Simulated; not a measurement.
A series of calculations on CaCl2

Part 1: Relaxation

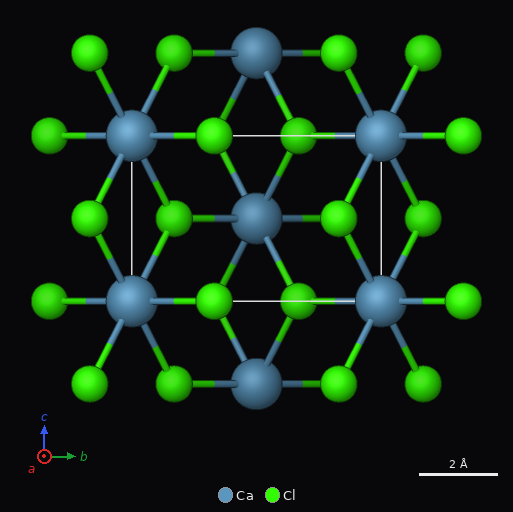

This is the input geometry for a relaxation of crystalline CaCl$_{2}$ (set up in Pnnm). The picture is a ball-and-stick view of the cell of the calculation, seen along the a axis.

Case: uniaxial strain along c of +3.0 %; a, b and atoms relaxed.

All numbers below come from DFT r2SCAN, scalar-relativistic, plane waves, PAW.

Input file:
```yaml
crystal:
  lattice:
    - [6.2041333622, 0.0, 0.0]
    - [0.0, 6.4412577908, 0.0]
    - [0.0, 0.0, 4.2773629439]
  atoms:
    - { symbol: Ca, position: [0.0, 0.0, 0.0] }
    - { symbol: Ca, position: [0.5, 0.5, 0.5] }
    - { symbol: Cl, position: [0.2770123573, 0.3306769957, 0.0] }
    - { symbol: Cl, position: [0.7229876427, 0.6693230043, 0.0] }
    - { symbol: Cl, position: [0.7770123573, 0.1693230043, 0.5] }
    - { symbol: Cl, position: [0.2229876427, 0.8306769957, 0.5] }
basis:
  ecutwfc: 500
kpoints:
  mp_grid: { grid: [4, 4, 6] }
hamiltonian:
  xc: r2scan
scf:
  occupations: { method: gaussian, width: 0.02 }
output:
  forces: true
  stress: true
  eigenvalues: true
relax:
  adjacent_minimum: "off"
  f_tol: 0.008
  max_steps: 40
  cell: { stress_tol: 0.015, fix: [c, angles] }
```

Run as
```bash
dft run input.yaml --threads 1 --pin off --max-ram 2560MiB --backend cpu --events-out ev --progress --plain --runs-dir out
```

Q: What does the optimiser find from here?

A: The largest moves relative to the cell, 0.016 Å, are those of Cl3, Cl4, Cl5 and Cl6. Cl5 goes along [2 1 0]. Ca stays in place. Cell: a 6.204 → 6.224 Å (+0.3 %), b 6.441 → 6.409 Å (−0.5 %), c unchanged at 4.277 Å. Volume −0.2 %. Some distances before and after: Ca1–Cl5 2.771 → 2.766 Å. The space group stays Pnnm (No. 58). Over 4 accepted moves (5 points after the start) the energy falls by 0.1 meV per atom. Largest force component: 0.021 eV/Å at the start, 0.00023 eV/Å at the end. The pressure goes from −0.51 to −0.39 GPa. At 1 point the geometry stayed and the basis and grid were re-selected for the new cell (energy shift of less than 0.05 meV per atom at most each time). The run took 110 s on 1 thread of Arm Neoverse V2, on a shared host, peak memory 0.78 GiB.

Part 2: Relaxation

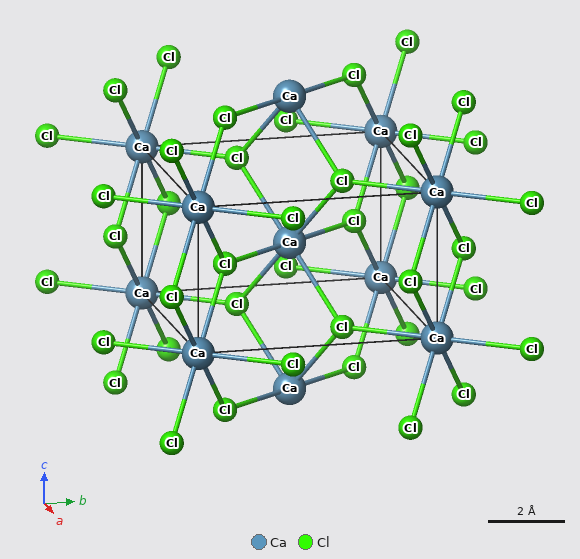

Starting structure of solid CaCl2 (set up in Pnnm). A ball-and-stick model of the cell of the calculation, seen slightly off an axis.

Case: uniaxial strain along c of -3.0 %; a, b and atoms relaxed.

Level of theory: DFT r2SCAN, scalar-relativistic, plane waves, PAW.

The input:
```yaml
crystal:
  lattice:
    - [6.297898602, 0.0, 0.0]
    - [0.0, 6.538606775, 0.0]
    - [0.0, 0.0, 4.0281961705]
  atoms:
    - { symbol: Ca, position: [0.0, 0.0, 0.0] }
    - { symbol: Ca, position: [0.5, 0.5, 0.5] }
    - { symbol: Cl, position: [0.2678342987, 0.3336040976, 0.0] }
    - { symbol: Cl, position: [0.7321657013, 0.6663959024, 0.0] }
    - { symbol: Cl, position: [0.7678342987, 0.1663959024, 0.5] }
    - { symbol: Cl, position: [0.2321657013, 0.8336040976, 0.5] }
basis:
  ecutwfc: 500
kpoints:
  mp_grid: { grid: [4, 4, 6] }
hamiltonian:
  xc: r2scan
scf:
  occupations: { method: gaussian, width: 0.02 }
output:
  forces: true
  stress: true
  eigenvalues: true
relax:
  adjacent_minimum: "off"
  f_tol: 0.008
  max_steps: 40
  cell: { stress_tol: 0.015, fix: [c, angles] }
```

Run as
```bash
dft run input.yaml --threads 1 --pin off --max-ram 2560MiB --backend cpu --events-out ev --progress --plain --runs-dir out
```

**Predict the outcome.**

The largest moves relative to the cell, 0.014 Å, are those of Cl3, Cl4, Cl5 and Cl6. Cl5 goes along [−3 −1 0]. Ca stays in place. Cell: a 6.298 → 6.279 Å (−0.3 %), b 6.539 → 6.567 Å (+0.4 %), c unchanged at 4.028 Å. Volume +0.1 %. Among the contacts that change: Ca1–Cl5 2.716 → 2.722 Å. The space group stays Pnnm (No. 58). After 4 accepted moves (5 points after the start) the energy has fallen by 0.1 meV per atom. The largest force component goes from 0.028 to 0.00042 eV/Å. Pressure: 0.59 GPa at the start and 0.45 GPa at the end. The SCF was repeated once at an unchanged geometry on a basis and grid sized afresh for the cell, which shifted the energy by less than 0.05 meV per atom at most.

Step by step:

```csv
step,"E − E(0), meV/atom","largest force component, eV/Å","pressure, GPa","volume, Å³/atom",note
0,0.00,0.0278,0.59,27.647,
1,-0.09,0.0077,0.40,27.739,
2,-0.11,0.0017,0.44,27.710,
3,-0.12,0.0013,0.45,27.688,
4,-0.12,0.0004,0.45,27.682,
5,-0.13,0.0004,0.45,27.682,"same geometry, new basis"
```

Part 3: Series

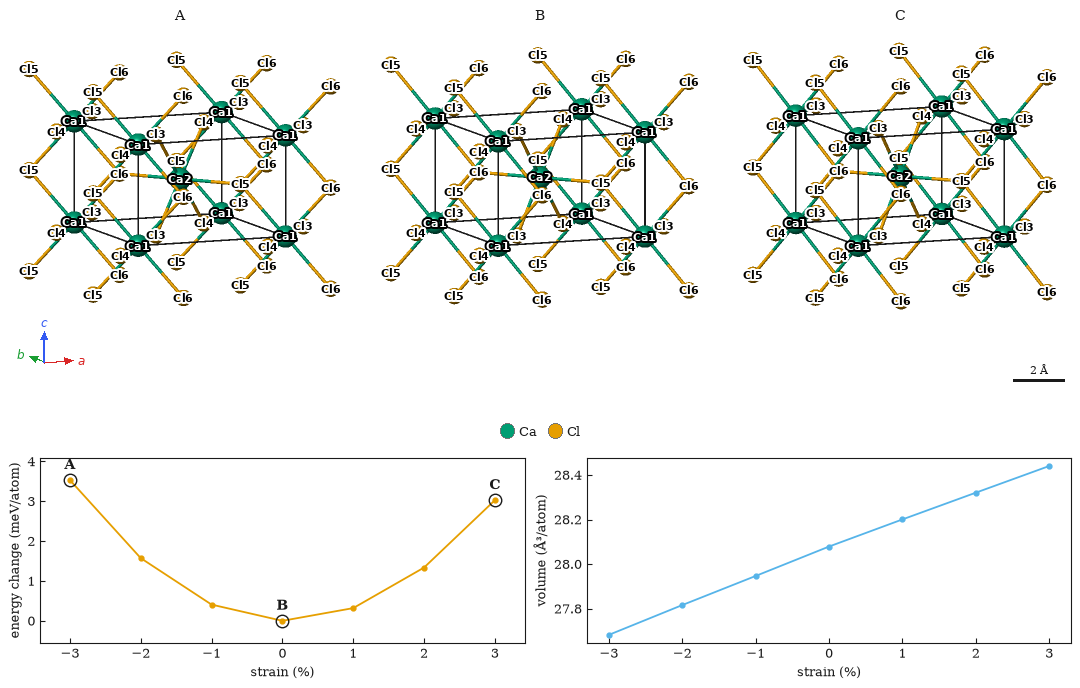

Members of a series of calculations on a crystal of CaCl2 (set up in Pnnm), marked on the first curve. Style: ball-and-stick. Shown: the cell of the calculation, slightly off an axis.

Level of theory: DFT r2SCAN, scalar-relativistic, plane waves, PAW. (plane-wave cutoff 500 eV; k-point mesh 4 × 4 × 6; occupations gaussian; smearing width 0.02 eV; no spin polarisation)

Q: Which kind of strain is it, and how does the structure respond?

A: Uniaxial strain along c; a, b and atoms relaxed. A (strain −3.0 %): energy change 3.5 meV/atom, volume 27.68 Å³ per atom. B (strain 0.0 %): energy change 0.0 meV/atom, volume 28.08 Å³ per atom. C (strain 3.0 %): energy change 3.0 meV/atom, volume 28.44 Å³ per atom. The rest compares A with C. Cell: a 6.279 → 6.224 Å (−0.9 %), b 6.567 → 6.409 Å (−2.4 %), c 4.028 → 4.277 Å (+6.2 %). Volume +2.7 %. Some distances before and after: Ca–Cl 2.722 → 2.766 Å, Ca–Cl 2.756 → 2.737 Å.
